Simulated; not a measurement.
Consider Al$_{15}$BO$_{24}$ (cell with a defect).

The calculation's input:

```
crystal:
  lattice:
    - [-4.7738611996, -2.7561900487, 4.3382850848]
    - [4.7738611996, -2.7561900487, 4.3382850848]
    - [0.0, 5.5123800973, 4.3382850848]
  atoms:
    - { symbol: B, position: [0.1479209713, 0.1479209713, 0.1479209713] }
    - { symbol: Al, position: [0.6479209713, 0.6479209713, 0.1479209713] }
    - { symbol: Al, position: [0.6479209713, 0.1479209713, 0.6479209713] }
    - { symbol: Al, position: [0.1479209713, 0.6479209713, 0.6479209713] }
    - { symbol: Al, position: [0.3520790287, 0.3520790287, 0.3520790287] }
    - { symbol: Al, position: [0.8520790287, 0.8520790287, 0.3520790287] }
    - { symbol: Al, position: [0.8520790287, 0.3520790287, 0.8520790287] }
    - { symbol: Al, position: [0.3520790287, 0.8520790287, 0.8520790287] }
    - { symbol: Al, position: [0.6479209713, 0.6479209713, 0.6479209713] }
    - { symbol: Al, position: [0.1479209713, 0.1479209713, 0.6479209713] }
    - { symbol: Al, position: [0.1479209713, 0.6479209713, 0.1479209713] }
    - { symbol: Al, position: [0.6479209713, 0.1479209713, 0.1479209713] }
    - { symbol: Al, position: [0.8520790287, 0.8520790287, 0.8520790287] }
    - { symbol: Al, position: [0.3520790287, 0.3520790287, 0.8520790287] }
    - { symbol: Al, position: [0.3520790287, 0.8520790287, 0.3520790287] }
    - { symbol: Al, position: [0.8520790287, 0.3520790287, 0.3520790287] }
    - { symbol: O, position: [0.4029299275, 0.5970700725, 0.75] }
    - { symbol: O, position: [0.9029299275, 0.0970700725, 0.75] }
    - { symbol: O, position: [0.9029299275, 0.5970700725, 0.25] }
    - { symbol: O, position: [0.4029299275, 0.0970700725, 0.25] }
    - { symbol: O, position: [0.4029299275, 0.25, 0.5970700725] }
    - { symbol: O, position: [0.9029299275, 0.75, 0.5970700725] }
    - { symbol: O, position: [0.9029299275, 0.25, 0.0970700725] }
    - { symbol: O, position: [0.4029299275, 0.75, 0.0970700725] }
    - { symbol: O, position: [0.5970700725, 0.75, 0.4029299275] }
    - { symbol: O, position: [0.0970700725, 0.25, 0.4029299275] }
    - { symbol: O, position: [0.0970700725, 0.75, 0.9029299275] }
    - { symbol: O, position: [0.5970700725, 0.25, 0.9029299275] }
    - { symbol: O, position: [0.75, 0.4029299275, 0.5970700725] }
    - { symbol: O, position: [0.25, 0.9029299275, 0.5970700725] }
    - { symbol: O, position: [0.25, 0.4029299275, 0.0970700725] }
    - { symbol: O, position: [0.75, 0.9029299275, 0.0970700725] }
    - { symbol: O, position: [0.25, 0.5970700725, 0.4029299275] }
    - { symbol: O, position: [0.75, 0.0970700725, 0.4029299275] }
    - { symbol: O, position: [0.75, 0.5970700725, 0.9029299275] }
    - { symbol: O, position: [0.25, 0.0970700725, 0.9029299275] }
    - { symbol: O, position: [0.5970700725, 0.4029299275, 0.25] }
    - { symbol: O, position: [0.0970700725, 0.9029299275, 0.25] }
    - { symbol: O, position: [0.0970700725, 0.4029299275, 0.75] }
    - { symbol: O, position: [0.5970700725, 0.9029299275, 0.75] }
  host:
    lattice:
      - [2.3869305998, 1.3780950243, 4.3382850848]
      - [-2.3869305998, 1.3780950243, 4.3382850848]
      - [0.0, -2.7561900487, 4.3382850848]
    atoms:
      - { symbol: Al, position: [0.1479209713, 0.1479209713, 0.1479209713] }
      - { symbol: Al, position: [0.3520790287, 0.3520790287, 0.3520790287] }
      - { symbol: Al, position: [0.6479209713, 0.6479209713, 0.6479209713] }
      - { symbol: Al, position: [0.8520790287, 0.8520790287, 0.8520790287] }
      - { symbol: O, position: [0.944140145, 0.555859855, 0.25] }
      - { symbol: O, position: [0.444140145, 0.75, 0.055859855] }
      - { symbol: O, position: [0.555859855, 0.25, 0.944140145] }
      - { symbol: O, position: [0.25, 0.944140145, 0.555859855] }
      - { symbol: O, position: [0.75, 0.055859855, 0.444140145] }
      - { symbol: O, position: [0.055859855, 0.444140145, 0.75] }
basis:
  ecutwfc: 420
  xc_grid: 2
kpoints:
  mp_grid: { grid: [2, 2, 2], shift: [0.5, 0.5, 0.5] }
hamiltonian:
  xc: pbesol
scf:
  occupations: { method: gaussian, width: 0.02 }
output:
  forces: true
  stress: false
  eigenvalues: true
  charged_corrections: { defect_position: [0.14792097, 0.14792097, 0.14792097] }
  write_density: true
  write_potential: true
  elf: true
  volumetric_format: npy
relax:
  adjacent_minimum: "off"
  f_tol: 0.03
  max_steps: 40
```

Run with:

```sh
dft run input.yaml --threads 8 --pin off --max-ram 16384MiB --backend cpu --events-out ev --progress --plain --runs-dir out
```

The fields are those of the run's last geometry, not of the input's.

Method: DFT PBEsol, scalar-relativistic, plane waves, PAW.

Question: What can the converged valence pseudo-density and electron localisation function tell about the bonding?

Answer: B–O (1.42 Å): the density is about 1.9 e/Å³ at the midpoint; the ELF peaks at about 0.90 between the atoms, as expected for a polar covalent bond.

Question: Does the calculation give a band gap?

Answer: It is gapped, with a Kohn–Sham gap of 5.7 eV on the k-point mesh (the band edges may lie off the mesh, which would make the gap smaller).

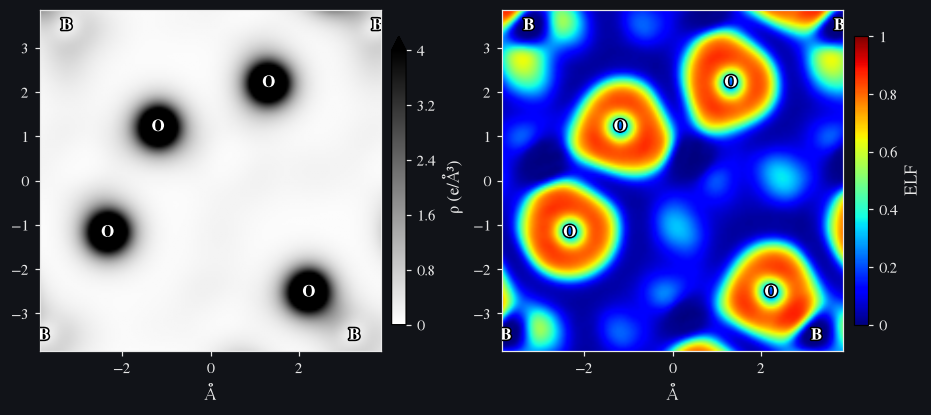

Computed valence pseudo-density and electron localisation function on the (100) plane of the calculation cell, in this order. Atoms just off the plane (Al, 0.4 Å away) can leave unmarked features too.

Timing: the PBEsol relaxation behind this (40 atoms in its input) took 26 s of wall time on 8 threads of Arm Neoverse V2, with a peak memory of 0.79 GiB. The machine was shared, and the program was a development build.
